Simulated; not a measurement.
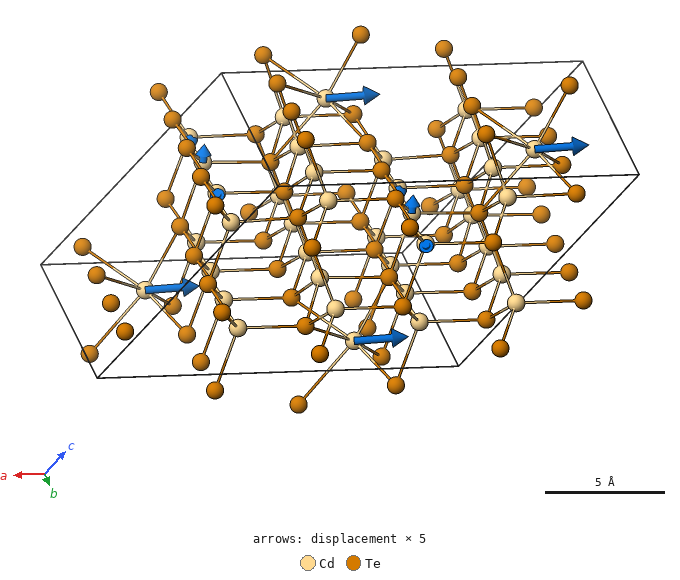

This is a relaxation of a defect cell of composition Cd$_{17}$Te$_{16}$ (cell charge +2). The starting structure is drawn; blue arrows show the displacements, 5 times their true length.

The picture is a ball-and-stick view of the conventional cell (2 times the calculation's cell) (origin shifted), seen from a free direction. Lengths and directions refer to the drawn axes.

Case: Cd interstitial, charge +2, atoms relaxed at the host's cell.

Method: DFT PBE, scalar-relativistic, plane waves, PAW. Set-up: plane-wave cutoff 420 eV; k-point mesh 2 × 2 × 2; occupations gaussian; smearing width 0.01 eV; mesh shifted by (0.5, 0.5, 0.5); no spin polarisation; atoms relaxed in a fixed cell; force threshold 0.025 eV/Å; at most 45 steps.

What happened in the run?

The energy falls by 0.139 eV per cell of the calculation in 7 geometry steps. The largest force component goes from 0.44 to 0.013 eV/Å. The atom that moves furthest is a Cd atom (0.47 Å along −a). Largest moves by element: Cd 0.47 Å, Te 0.06 Å. The lattice vectors keep their values. Among the contacts that change: Cd–Te 3.580 → 3.939 Å, Cd–Te 3.581 → 3.875 Å, Cd–Te 3.096 → 2.873 Å, Cd–Te 2.924 → 3.098 Å. Bond angles that change, for instance: Te–Cd–Te 99.1° → 109.1°, Cd–Te–Cd 63.2° → 72.1°, Cd–Te–Cd 171.0° → 179.6°.

Limits of the set-up: the cell is charged, on a uniform background, and energies carry no finite-size correction.

Timing: the PBE relaxation behind this (33 atoms in its input) took 3.8 min on 4 threads of Intel Xeon 6975P-C (Granite Rapids), with a peak memory of 5.4 GiB. Launch command: `dft run input.yaml --threads 4 --pin off --max-ram 10240MiB --backend cpu --events-out ev --progress --plain --runs-dir out`. The machine was shared, so the time is rough. The program was a development build.
